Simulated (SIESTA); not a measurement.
**Energy of ZnSnO$_{3}$ along an even scaling of the cell**

System: ZnSnO$_{3}$ (R3c, 10 atoms in the cell).
Method: Kohn-Sham DFT of a periodic cell, PBE, PseudoDojo 0.4 standard, converted to PSML, no spin polarisation (SIESTA 5.4.2).

The 7 runs differ only in the geometry, by an even scaling of the cell at fixed fractional positions. The structure derives from a Materials Project entry.

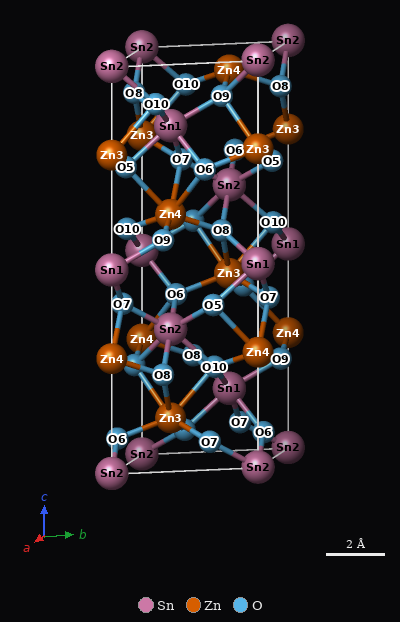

Figure 1. The structure of run 4 (ball-and-stick view of the cell 3 times as large as that of the calculation, set on its symmetry axes, seen slightly off an axis; atoms are numbered from 1 in the order of the input). An atom can appear more than once, as a periodic image.

**Input of run 4**
```
SystemName                      ZnSnO3
SystemLabel                     ZnSnO3
NumberOfSpecies                 3
NumberOfAtoms                   10
%block ChemicalSpeciesLabel
  1  50 Sn
  2  30 Zn
  3   8 O
%endblock ChemicalSpeciesLabel

LatticeConstant                 1.0 Ang
%block LatticeVectors
     2.6754450381     1.5446689129     4.7414820938
    -2.6754450381     1.5446689129     4.7414820938
     0.0000000000    -3.0893378259     4.7414820938
%endblock LatticeVectors
AtomicCoordinatesFormat         Fractional
%block AtomicCoordinatesAndAtomicSpecies
     0.5018440000     0.5018440000     0.5018440000  1  Sn
     0.0018440000     0.0018440000     0.0018440000  1  Sn
     0.7840720000     0.7840720000     0.7840720000  2  Zn
     0.2840720000     0.2840720000     0.2840720000  2  Zn
     0.3927690000     0.1071060000     0.7128080000  3  O
     0.7128080000     0.3927690000     0.1071060000  3  O
     0.1071060000     0.7128080000     0.3927690000  3  O
     0.2128080000     0.6071060000     0.8927690000  3  O
     0.6071060000     0.8927690000     0.2128080000  3  O
     0.8927690000     0.2128080000     0.6071060000  3  O
%endblock AtomicCoordinatesAndAtomicSpecies

%block kgrid.MonkhorstPack
    6   0   0  0.0
    0   6   0  0.0
    0   0   6  0.0
%endblock kgrid.MonkhorstPack
XC.Functional                   GGA
XC.Authors                      PBE
PAO.BasisSize                   DZP
PAO.EnergyShift                 0.003 Ry
Mesh.Cutoff                     800 Ry
OccupationFunction              FD
ElectronicTemperature           0.05 eV
MaxSCFIterations                120
SCF.MustConverge                false
SCF.Mixer.Method                Pulay
SCF.Mixer.Weight                0.25
SCF.Mixer.History               8
SCF.DM.Tolerance                5.0e-05
SCF.H.Tolerance                 1.0e-03 eV
WriteForces                     true
Charge.Mulliken                 end
Charge.Hirshfeld                end
Charge.Voronoi                  end
SaveRho                         true
SaveElectrostaticPotential      true
%block PAO.Basis
  Sn 4
  n=5 0 2
    6.432 0.000
  n=5 1 2
    8.686 0.000
  n=4 2 2
    3.759 0.000
  n=5 2 1
    8.686
  Zn 5
  n=3 0 2
    2.271 0.000
  n=4 0 2
    6.330 0.000
  n=3 1 2
    2.532 0.000
  n=4 1 1
    6.330
  n=3 2 2
    4.164 0.000
%endblock PAO.Basis
```

Command:
```bash
siesta ZnSnO3.fdf > ZnSnO3.out 2>&1
```

Run 6 has the same physical settings and fractional positions; its lattice vectors (Å) are:
```
   2.710652    1.564996    4.803877
  -2.710652    1.564996    4.803877
   0.000000   -3.129992    4.803877
```

**Results, with one run withheld**

```tsv
run	volume per atom (Å³)	free energy per atom, from the lowest run given (meV)	pressure (GPa)	gap on the mesh (eV)
1	11.052	40.77	15.78	1.54
2	11.287	21.35	10.78	1.38
3	11.522	8.71	6.67	1.22
4	11.757	1.67	2.95	1.08
5	11.992	0.00	−0.59	0.94
6	12.227	?	?	?
7	12.462	10.33	−6.24	0.69
```

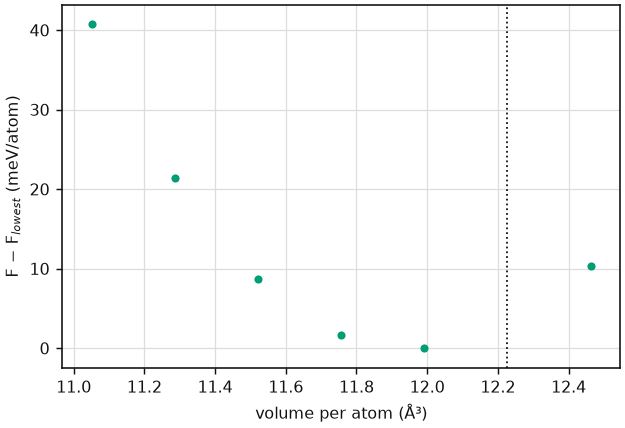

Figure 2. Free energy per atom of the runs given; the dotted line marks run 6.

Estimate the energy of run 6 from the others.

A cubic polynomial in V^(−2/3) (the Birch–Murnaghan form), fitted to the 6 runs given, misses them by at most 0.08 meV per atom. With x = V^(−2/3) − 0.19444 Å⁻², it reads F = 3.7951 + 2432 x + 3.8623e+05 x² + 4.8924e+05 x³ (meV per atom). At run 6 it gives 3.05 meV per atom, and the run itself gives 3.12. The slope of the fit gives a pressure −dF/dV of −3.57 GPa there, and the run prints −3.55 GPa. The fit has its minimum at 11.954 Å³ per atom, where V d²F/dV² gives 166 GPa. Cell shape and fractional positions are held, so this is the stiffness under even scaling; the relaxed bulk modulus wasn't computed. The gap on the mesh goes, without turning, from 1.54 eV in run 1 to 0.69 eV in run 7; run 6 has 0.81 eV. These are gaps of this functional on this mesh, which can miss the band edges; they aren't the measured gap.

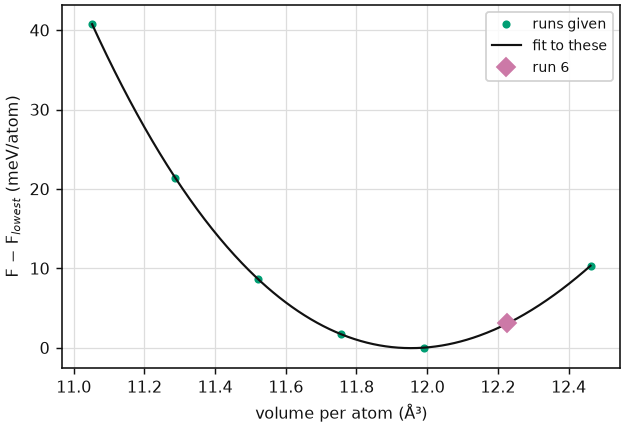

Figure 3. The fit and the withheld run.

**Some lines of the output (run 6)**
```
[...]
outcell: Cell volume (Ang**3)        :    122.2729
stepf: Fermi-Dirac step function
siesta: Etot    =    -18255.270289
siesta: FreeEng =    -18255.431265
        iscf     Eharris(eV)        E_KS(eV)     FreeEng(eV)     dDmax    Ef(eV) dHmax(eV)
siesta: E_KS(eV) =           -18363.8096
siesta: E_KS - E_eggbox =    -18363.8096
siesta: Etot    =    -18363.809576
siesta: FreeEng =    -18363.809592
siesta:         Fermi =      -5.660128
siesta: Cell volume =        122.272881 Ang**3
    Orbital volume contribution        =           5.763375 eV
```

Notes: Points of doubt noted for this run: mulliken charges of long orbitals; valence orbitals made in semicore potential. With a small basis of atomic orbitals these values can differ much from converged plane-wave results.

Timing: 7 timed runs behind this (PBE single point; inputs of 10 atoms) took 2.5 to 3.2 min of wall time each (median 2.9 min), on one thread of Intel Xeon 6975P-C (Granite Rapids). The hosts were shared with other jobs, which can slow a run.
